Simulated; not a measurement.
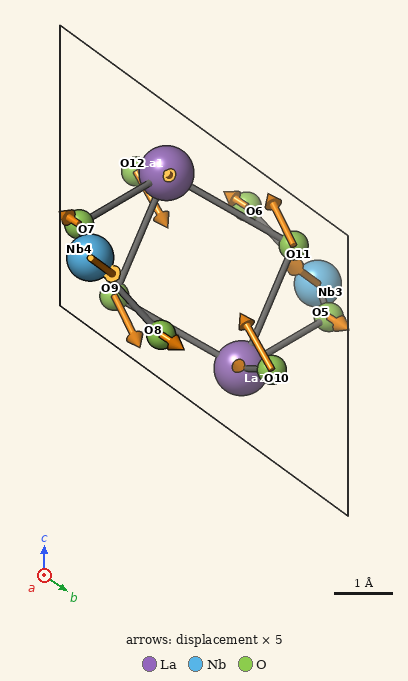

This is a relaxation of a crystal of LaNbO₄ (built on the LaNbO4-type type). The starting structure is drawn; orange arrows show the displacements (the part carried along by the change of the cell is left out), magnified 5 times.

The picture is a ball-and-stick view of the cell of the calculation, seen along the a axis.

Theory: DFT PBE, scalar-relativistic, plane waves, PAW.

The input:
```yaml
crystal:
  lattice:
    - [3.6829924241, -5.7786346921, 0.0]
    - [3.6829924241, 5.7786346921, 0.0]
    - [-3.4172470268, 0.0, 3.9441006008]
  atoms:
    - { symbol: La, position: [0.6304, 0.3696, 0.75] }
    - { symbol: La, position: [0.3696, 0.6304, 0.25] }
    - { symbol: Nb, position: [0.1047, 0.8953, 0.75] }
    - { symbol: Nb, position: [0.8953, 0.1047, 0.25] }
    - { symbol: O, position: [0.3513, 0.9335, 0.6597] }
    - { symbol: O, position: [0.0665, 0.6487, 0.8403] }
    - { symbol: O, position: [0.6487, 0.0665, 0.3403] }
    - { symbol: O, position: [0.9335, 0.3513, 0.1597] }
    - { symbol: O, position: [0.2643, 0.1887, 0.1768] }
    - { symbol: O, position: [0.8113, 0.7357, 0.3232] }
    - { symbol: O, position: [0.7357, 0.8113, 0.8232] }
    - { symbol: O, position: [0.1887, 0.2643, 0.6768] }
basis:
  ecutwfc: 420
  ecutrho_ratio: 4
kpoints:
  mp_grid: { grid: [6, 6, 6] }
hamiltonian:
  xc: pbe
scf:
  occupations: { method: gaussian, width: 0.05 }
output:
  forces: true
  stress: true
  eigenvalues: true
relax:
  f_tol: 0.01
  max_steps: 60
  cell: { stress_tol: 0.04 }
```

Launched with:
```bash
dft run input.yaml --threads 4 --pin off --max-ram 8192MiB --backend cpu --events-out ev --progress --plain --runs-dir out
```

What did the optimiser do to the structure, and how much energy did it gain?

Answer. The largest moves relative to the cell, 0.25 Å, are those of O9, O10, O11 and O12. O11 goes roughly along [−1 −1 1]. By element the largest moves are O 0.25 Å, Nb 0.24 Å, La 0.06 Å. The drawn cell changes as follows: a = b 6.853 → 7.014 Å (+2.4 %), c 5.219 → 5.430 Å (+4.1 %), α 110.6° → 112.8°, β 110.6° → 112.8°, γ 115.0° → 113.6°; the volume changes by +3.2 %. Among the contacts that change: La1–O11 2.641 → 2.529 Å, La1–O7 2.487 → 2.530 Å, Nb3–O5 1.849 → 1.875 Å, La1–O10 2.502 → 2.521 Å. Among the angles between lasting bonds that change: O7–Nb4–O8 98.7° → 115.6°, O11–Nb4–O12 131.0° → 115.8°, La1–O11–Nb4 118.6° → 129.8°. The space group (tolerance 0.01 Å) goes from C2/c (No. 15) to I4_1/a (No. 88). Over 17 accepted moves (24 points after the start) the energy falls by 35.8 meV per atom. The largest force component goes from 1.5 to 0.00018 eV/Å. Pressure: 4.89 GPa at the start and 0.00 GPa at the end. The line search rejected the trial steps at points 1, 19 of the run, counted from 0. The SCF was repeated 5 times at an unchanged geometry on a basis and grid sized afresh for the cell, which shifted the energy by 2.2 meV per atom at most. The run took 5.9 min on 4 threads of Arm Neoverse V1, with other jobs on the host, peak memory 0.97 GiB.
